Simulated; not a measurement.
Structure data:

```xyz
4
Lattice="3.9991 0.0000 0.0000 0.0000 3.9991 0.0000 0.0000 0.0000 4.1209" Properties=species:S:1:pos:R:3 pbc="T T T"
W     0.0000    0.0000    0.0000
W     1.9995    1.9995    0.0000
W     1.9995    0.0000    2.0604
W     0.0000    1.9995    2.0604
```

Question: Describe what this structure looks like.

Answer: The element is tungsten. Strictly the space group is I4/mmm (No. 139, within 0.01 Å). It is a distorted form of a face-centred cubic structure, space group Fm-3m (No. 225) within 0.25 Å: face-centred cubic (Cu type). The cell holds four atoms. W is coordinated by twelve W in a cuboctahedral arrangement at 2.83 to 2.87 Å. The bonds build a three-dimensional framework.

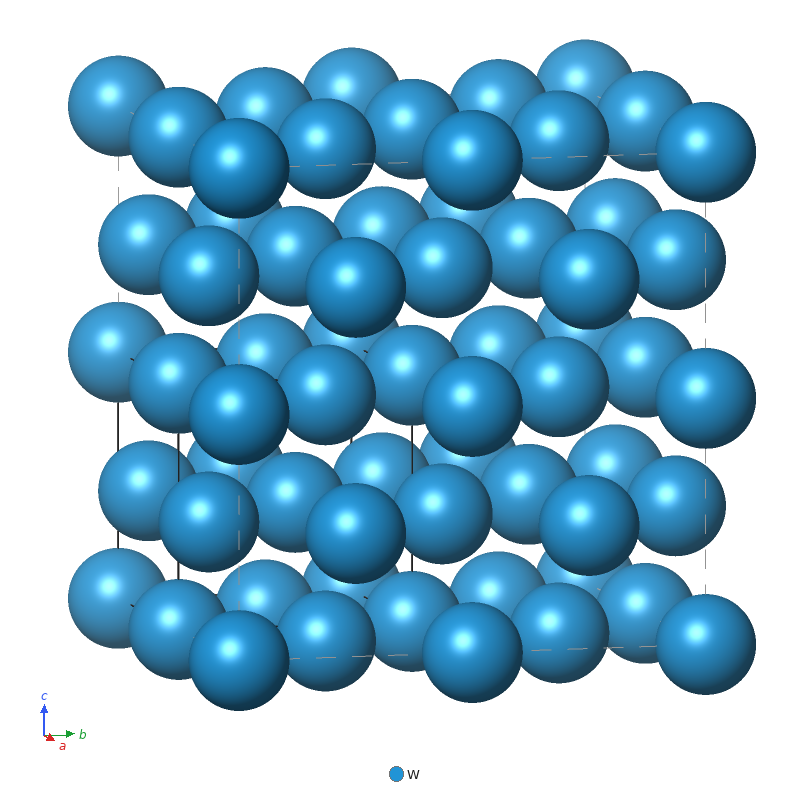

A spheres-only rendering, viewed slightly off an axis. Shown are 2×2×2 repeats of the drawn cell (a repeat of the simulation cell), one of them outlined in solid lines. Colours: tungsten blue.

It goes back to a structure as deposited in the Crystallography Open Database. The cell was then strained or its atoms displaced on purpose. It was run through an electronic-structure code as a DFT input.

At this level of theory the cell isn't at rest (stretched, at -5 GPa), so its distances can differ from those at equilibrium, the more so the softer the solid.

The r2SCAN single point behind this needed 23 s on one thread of AMD EPYC (Zen 3), with a peak memory of 0.49 GiB. The command was `dft run input.yaml --threads 1 --pin off --max-ram 2560MiB --backend cpu --events-out ev --progress --plain --runs-dir out`. The host was shared, so the time is rough. The program was a development build.
